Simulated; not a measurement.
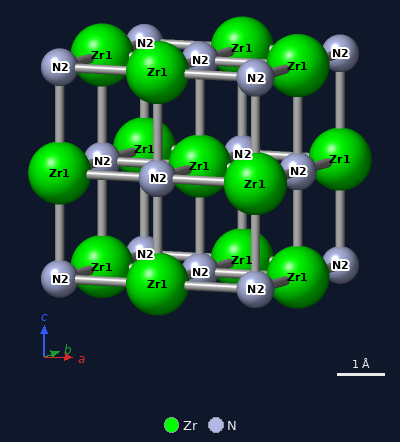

Fig. 1: The structure (ball-and-stick view of the cell 4 times as large as that of the calculation, set on its symmetry axes, seen slightly off an axis; atoms are numbered from 1 in the order of the input).

# ZrN: phonon calculation (part 1 of 2)

System: ZrN (Fm-3m, 2 atoms in the cell).
Method: DFT, r2SCAN, all-electron LAPW, scalar-relativistic; harmonic phonons by finite displacements, no spin polarisation.

The structure derives from an entry of the Crystallography Open Database. Its volume is 0.98 times that of the source entry. It belongs to a series of runs on one base structure; here: volume scaled by 0.980. Figures and captions count atoms from 1; the log counts them from 0 in places.

### Input
```yaml
crystal:
  lattice:
    - [0.0, 2.27790207918, 2.27790207918]
    - [2.27790207918, 0.0, 2.27790207918]
    - [2.27790207918, 2.27790207918, 0.0]
  atoms:
    - { symbol: Zr, position: [0.5, 0.5, 0.5] }
    - { symbol: "N", position: [0.0, 0.0, 0.0] }
kpoints:
  mp_grid: { grid: [14, 14, 14] }
scf:
  occupations: { method: fermi_dirac, width: 0.08 }
hamiltonian:
  xc: r2scan
  pseudopotentials: { kind: all_electron, lapw: { basis_error: 0.001 } }
phonons:
  qmesh: [2, 2, 2]
  qpath:
    path:
      - [0.0, 0.0, 0.0]
      - [0.5, 0.0, 0.5]
      - [0.625, 0.25, 0.625]
      - [0.375, 0.375, 0.75]
      - [0.0, 0.0, 0.0]
      - [0.5, 0.5, 0.5]
      - [0.5, 0.25, 0.75]
      - [0.5, 0.0, 0.5]
    npoints: 6
  temperatures: { t_min: 0, t_max: 1000, t_step: 100 }
```

Run on 2 threads of Arm Neoverse V1, 24 GiB of memory available, shared host.

Launched with:
```bash
dft run input.yaml --threads 2 --pin off --max-ram 6144MiB --backend cpu --events-out ev --progress --plain --runs-dir out
```

### Output
```
LAPW: plane waves up to 8.906 Å⁻¹, error target 1.0e-3 eV per atom; small_component_spin mean_spin; N in spheres of 1.018 Å, 7 of its electrons in bands, Dirac shells []; Zr in spheres of 1.192 Å, 30 of its electrons in bands, Dirac shells [] (how accurate: hamiltonian.pseudopotentials.lapw.basis_error, Limitations)
Engine: dft, aarch64-unknown-linux-gnu
Pseudopotentials: kind: all_electron
Pseudopotential: Zr, LAPW, valence charge 30, lapw/all_electron/scalar/gaussian/Zr, Koelling and Harmon's equation, gaussian nucleus
Pseudopotential: N, LAPW, valence charge 7, lapw/all_electron/scalar/gaussian/N, Koelling and Harmon's equation, gaussian nucleus
Functional definition: r2SCAN
  parameter k0 = 0.174
  parameter k1 = 0.065
  parameter a1 = 4.9479
  exchange = r2scan_x(k0 = k0, k1 = k1, a1 = a1)
  correlation = r2scan_c
Crystal: 4 atoms, lattice volume = 47.279 Å³
Basis set: ecut = 302.2075580516916 eV, 555 PW (Γ), FFT grids on a1, a2, −a2+a3, exchange–correlation at level 3
Bands: 46, of which v1, the nominal top of the filled ones, is band 37 counted from 1 (36 counted from 0)
Symmetry: 24 space group operations
k-points: 144 of 1372
Non-local potential: Zr, projectors of the file, none
Non-local potential: N, projectors of the file, none
Initial density: superposition of atomic densities (chi_scale 0.1, normalization cell, long waves kept (reshape's long-wave potential 0.00 eV rms))
Initial wavefunctions: plane waves of lowest kinetic energy (no species holds an atomic orbital)
Functional: x = r2scan, c = r2scan; τ floored in thin density (d = 2e-4 eV/Å³)
iter 1 solved again at ethr=1.25e-2 eV; its pass at ethr=1.00e-1 eV (dr2=9.25e0 eV) is discarded
SCF iter   1: F=—  HF=-198878.095893 eV  |F-HF|=—  |Δ(HF+E_count)|=         —  Δρ=1.21e-1  dr2=9.24e0  dr2_τ=2.20e0  ethr=1.25e-2  ⟨swp⟩=2.0  Hψ=44084  notcnv=0
preconditioner: auto → Kerker (q_TF=auto, 2.940 Å⁻¹)  [metal: Δε(μ)=0.075 eV  Ē_g=20.457 eV  σ=0.080 eV  W_gap=0.23  n_scr=22 (ndim 8)  ℏωp=29.6 eV  f_vac=0.000  D(μ)=1.23/eV (n_scr^D=2)]
iter 2 solved again at ethr=6.72e-4 eV; its pass at ethr=1.25e-2 eV (dr2=4.97e-1 eV) is discarded
SCF iter   2: F=—  HF=-198874.277179 eV  |F-HF|=—  |Δ(HF+E_count)|=    3.82e0  Δρ=2.79e-2  dr2=4.97e-1  dr2_τ=1.02e0  ethr=6.72e-4  ⟨swp⟩=2.0  Hψ=32422  notcnv=0
SCF iter   3: F=—  HF=-198874.491620 eV  |F-HF|=—  |Δ(HF+E_count)|=         —  Δρ=3.27e-2  dr2=7.47e-1  dr2_τ=6.08e-2  ethr=6.71e-4  ⟨swp⟩=2.0  Hψ=20862  notcnv=0
the basis was enlarged: its passes take 974.8 KiB over the memory plan, 2 of 2 planned eigensolver slots
SCF iter   4: F=—  HF=-198874.567742 eV  |F-HF|=—  |Δ(HF+E_count)|=   7.61e-2  Δρ=7.05e-3  dr2=2.33e-2  dr2_τ=2.77e-1  ethr=6.71e-4  ⟨swp⟩=2.2  Hψ=19548  notcnv=0
SCF iter   5: F=—  HF=-198874.582194 eV  |F-HF|=—  |Δ(HF+E_count)|=   1.45e-2  Δρ=2.13e-3  dr2=1.68e-3  dr2_τ=6.06e-3  ethr=3.14e-5  ⟨swp⟩=3.0  Hψ=20369  notcnv=0
SCF iter   6: F=—  HF=-198874.583785 eV  |F-HF|=—  |Δ(HF+E_count)|=   1.59e-3  Δρ=6.88e-4  dr2=1.88e-4  dr2_τ=6.49e-4  ethr=2.27e-6  ⟨swp⟩=3.0  Hψ=20991  notcnv=0
SCF iter   7: F=—  HF=-198874.584181 eV  |F-HF|=—  |Δ(HF+E_count)|=   3.96e-4  Δρ=2.54e-4  dr2=2.83e-5  dr2_τ=5.22e-5  ethr=2.54e-7  ⟨swp⟩=3.0  Hψ=21485  notcnv=0
SCF iter   8: F=—  HF=-198874.584173 eV  |F-HF|=—  |Δ(HF+E_count)|=   8.24e-6  Δρ=1.00e-4  dr2=6.40e-6  dr2_τ=2.04e-6  ethr=3.83e-8  ⟨swp⟩=3.0  Hψ=21546  notcnv=0
SCF iter   9: F=—  HF=-198874.584172 eV  |F-HF|=—  |Δ(HF+E_count)|=   9.32e-7  Δρ=2.39e-5  dr2=3.01e-7  dr2_τ=3.38e-8  ethr=8.65e-9  ⟨swp⟩=2.8  Hψ=19978  notcnv=0
SCF iter  10: F=—  HF=-198874.584172 eV  |F-HF|=—  |Δ(HF+E_count)|=   2.44e-7  Δρ=6.84e-6  dr2=2.79e-8  dr2_τ=8.31e-9  ethr=4.07e-10  ⟨swp⟩=3.0  Hψ=20699  notcnv=0
SCF iter  11: F=-198874.584172 eV  HF=-198874.584172 eV  |F-HF|=3.20e-10  |Δ(HF+E_count)|=   2.26e-8  Δρ=1.26e-6  dr2=8.40e-10  dr2_τ=4.55e-11  ethr=3.77e-11  ⟨swp⟩=3.0  Hψ=20665  notcnv=0
SCF 1 converged in 11 iterations: F = -198874.584172 eV  dr2 = 8.40e-10
Initial density: handed on by an earlier stage of this run
Initial wavefunctions: those handed on with the density
iter 1 solved again at ethr=2.59e-12 eV; its pass at ethr=1.00e-1 eV (dr2=1.92e-9 eV) is discarded
SCF iter   1: F=—  HF=-198874.584237 eV  |F-HF|=—  |Δ(HF+E_count)|=         —  Δρ=2.71e-6  dr2=2.77e-9  dr2_τ=3.70e-10  ethr=1.26e-11 (applied; sched 2.59e-12)  ⟨swp⟩=4.0  Hψ=34321  notcnv=0
preconditioner: auto → Kerker (q_TF=auto, 2.940 Å⁻¹)  [metal: Δε(μ)=0.039 eV  Ē_g=19.878 eV  σ=0.080 eV  W_gap=0.12  n_scr=22 (ndim 8)  ℏωp=29.6 eV  f_vac=0.000  D(μ)=1.47/eV (n_scr^D=8)]
SCF iter   2: F=—  HF=-198874.584172 eV  |F-HF|=—  |Δ(HF+E_count)|=   6.48e-5  Δρ=1.47e-6  dr2=1.06e-9  dr2_τ=2.09e-10  ethr=1.41e-11 (applied; sched 2.59e-12)  ⟨swp⟩=3.4  Hψ=22485  notcnv=0
SCF iter   3: F=-198874.584172 eV  HF=-198874.584172 eV  |F-HF|=1.92e-9  |Δ(HF+E_count)|=   1.05e-9  Δρ=9.57e-7  dr2=4.32e-10  dr2_τ=5.12e-11  ethr=1.22e-11 (applied; sched 1.43e-12)  ⟨swp⟩=2.0  Hψ=19778  notcnv=0
SCF 2 converged in 3 iterations: F = -198874.584172 eV  dr2 = 4.32e-10
phonons: the bands overlap, so this run is a metal and interpolates without the dipole-dipole term. If the crystal is really an insulator or semiconductor, its LO-TO splitting is missing
Symmetry: 2 space group operations
k-points: 372 of 1372 (time reversal used)
Initial wavefunctions: plane waves of lowest kinetic energy (no species holds an atomic orbital; no wavefunctions were taken with the density)
iter 1 solved again at ethr=3.25e-7 eV; its pass at ethr=1.00e-1 eV (dr2=2.40e-4 eV) is discarded
SCF iter   1: F=—  HF=-198874.583691 eV  |F-HF|=—  |Δ(HF+E_count)|=         —  Δρ=6.37e-4  dr2=2.34e-4  dr2_τ=7.52e-6  ethr=3.25e-7  ⟨swp⟩=4.4  Hψ=140182  notcnv=0
preconditioner: auto → Kerker (q_TF=auto, 2.940 Å⁻¹)  [metal: Δε(μ)=0.038 eV  Ē_g=19.878 eV  σ=0.080 eV  W_gap=0.12  n_scr=22 (ndim 8)  ℏωp=29.6 eV  f_vac=0.000  D(μ)=1.47/eV (n_scr^D=8)]
SCF iter   2: F=—  HF=-198874.583642 eV  |F-HF|=—  |Δ(HF+E_count)|=   4.95e-5  Δρ=4.22e-4  dr2=1.06e-4  dr2_τ=2.15e-6  ethr=3.17e-7  ⟨swp⟩=2.0  Hψ=51168  notcnv=0
SCF iter   3: F=—  HF=-198874.583626 eV  |F-HF|=—  |Δ(HF+E_count)|=   1.58e-5  Δρ=1.36e-4  dr2=1.17e-5  dr2_τ=1.58e-6  ethr=1.43e-7  ⟨swp⟩=3.0  Hψ=52415  notcnv=0
iter 4 solved again at ethr=1.55e-9 eV; its pass at ethr=1.57e-8 eV (dr2=1.15e-6 eV) is discarded
SCF iter   4: F=—  HF=-198874.583566 eV  |F-HF|=—  |Δ(HF+E_count)|=   6.05e-5  Δρ=3.58e-5  dr2=1.15e-6  dr2_τ=7.55e-6  ethr=1.55e-9  ⟨swp⟩=2.0  Hψ=89271  notcnv=0
SCF iter   5: F=—  HF=-198874.583565 eV  |F-HF|=—  |Δ(HF+E_count)|=   2.65e-7  Δρ=1.33e-5  dr2=9.55e-8  dr2_τ=4.58e-8  ethr=1.55e-9  ⟨swp⟩=2.2  Hψ=51403  notcnv=0
SCF iter   6: F=—  HF=-198874.583565 eV  |F-HF|=—  |Δ(HF+E_count)|=   6.08e-8  Δρ=7.45e-6  dr2=3.27e-8  dr2_τ=1.07e-8  ethr=1.29e-10  ⟨swp⟩=3.0  Hψ=53762  notcnv=0
SCF iter   7: F=—  HF=-198874.583565 eV  |F-HF|=—  |Δ(HF+E_count)|=   1.02e-8  Δρ=2.98e-6  dr2=5.01e-9  dr2_τ=4.15e-9  ethr=4.42e-11  ⟨swp⟩=3.0  Hψ=53685  notcnv=0
SCF iter   8: F=-198874.583565 eV  HF=-198874.583565 eV  |F-HF|=5.24e-10  |Δ(HF+E_count)|=   2.21e-9  Δρ=9.81e-7  dr2=9.35e-10  dr2_τ=4.95e-10  ethr=1.28e-11 (applied; sched 6.77e-12)  ⟨swp⟩=3.0  Hψ=53166  notcnv=0
SCF 3 converged in 8 iterations: F = -198874.583565 eV  dr2 = 9.35e-10
iter 1 solved again at ethr=3.23e-7 eV; its pass at ethr=1.00e-1 eV (dr2=2.39e-4 eV) is discarded
SCF iter   1: F=—  HF=-198874.583724 eV  |F-HF|=—  |Δ(HF+E_count)|=         —  Δρ=4.32e-4  dr2=2.34e-4  dr2_τ=1.83e-5  ethr=3.23e-7  ⟨swp⟩=4.4  Hψ=140198  notcnv=0
preconditioner: auto → Kerker (q_TF=auto, 2.940 Å⁻¹)  [metal: Δε(μ)=0.035 eV  Ē_g=19.878 eV  σ=0.080 eV  W_gap=0.11  n_scr=22 (ndim 8)  ℏωp=29.6 eV  f_vac=0.000  D(μ)=1.47/eV (n_scr^D=8)]
SCF iter   2: F=—  HF=-198874.583703 eV  |F-HF|=—  |Δ(HF+E_count)|=   2.09e-5  Δρ=2.74e-4  dr2=9.39e-5  dr2_τ=1.24e-6  ethr=3.16e-7  ⟨swp⟩=2.0  Hψ=51168  notcnv=0
SCF iter   3: F=—  HF=-198874.583632 eV  |F-HF|=—  |Δ(HF+E_count)|=   7.05e-5  Δρ=1.75e-4  dr2=5.76e-5  dr2_τ=8.46e-7  ethr=1.27e-7  ⟨swp⟩=2.0  Hψ=51168  notcnv=0
SCF iter   4: F=—  HF=-198874.583623 eV  |F-HF|=—  |Δ(HF+E_count)|=   9.61e-6  Δρ=6.67e-5  dr2=8.70e-6  dr2_τ=3.56e-7  ethr=7.78e-8  ⟨swp⟩=2.0  Hψ=51175  notcnv=0
iter 5 solved again at ethr=8.18e-10 eV; its pass at ethr=1.18e-8 eV (dr2=6.06e-7 eV) is discarded
SCF iter   5: F=—  HF=-198874.583623 eV  |F-HF|=—  |Δ(HF+E_count)|=   1.49e-7  Δρ=2.64e-5  dr2=6.04e-7  dr2_τ=2.23e-8  ethr=8.18e-10  ⟨swp⟩=2.0  Hψ=86500  notcnv=0
SCF iter   6: F=—  HF=-198874.583623 eV  |F-HF|=—  |Δ(HF+E_count)|=   7.45e-8  Δρ=1.30e-5  dr2=8.89e-8  dr2_τ=1.28e-8  ethr=8.17e-10  ⟨swp⟩=2.9  Hψ=51701  notcnv=0
SCF iter   7: F=—  HF=-198874.583623 eV  |F-HF|=—  |Δ(HF+E_count)|=   4.03e-8  Δρ=7.39e-6  dr2=3.17e-8  dr2_τ=4.02e-8  ethr=1.20e-10  ⟨swp⟩=3.0  Hψ=53550  notcnv=0
SCF iter   8: F=—  HF=-198874.583623 eV  |F-HF|=—  |Δ(HF+E_count)|=   1.64e-8  Δρ=1.97e-6  dr2=1.77e-9  dr2_τ=3.30e-10  ethr=4.28e-11  ⟨swp⟩=2.8  Hψ=51936  notcnv=0
SCF iter   9: F=-198874.583623 eV  HF=-198874.583623 eV  |F-HF|=2.91e-11  |Δ(HF+E_count)|=   1.48e-9  Δρ=6.97e-7  dr2=2.31e-10  dr2_τ=3.55e-10  ethr=1.22e-11 (applied; sched 2.39e-12)  ⟨swp⟩=2.0  Hψ=51168  notcnv=0
SCF 4 converged in 9 iterations: F = -198874.583623 eV  dr2 = 2.31e-10
Basis set: ecut = 302.2075580516916 eV, 569 PW (Γ), FFT grids on a1, a2, −a1+a2+a3, exchange–correlation at level 3
Symmetry: 32 space group operations
iter 1 solved again at ethr=1.25e-2 eV; its pass at ethr=1.00e-1 eV (dr2=9.25e0 eV) is discarded
```

Timing: the r2SCAN phonon run behind this took 17 min on 2 threads of Arm Neoverse V1. The machine was shared, so the time is rough. The program was a development build.
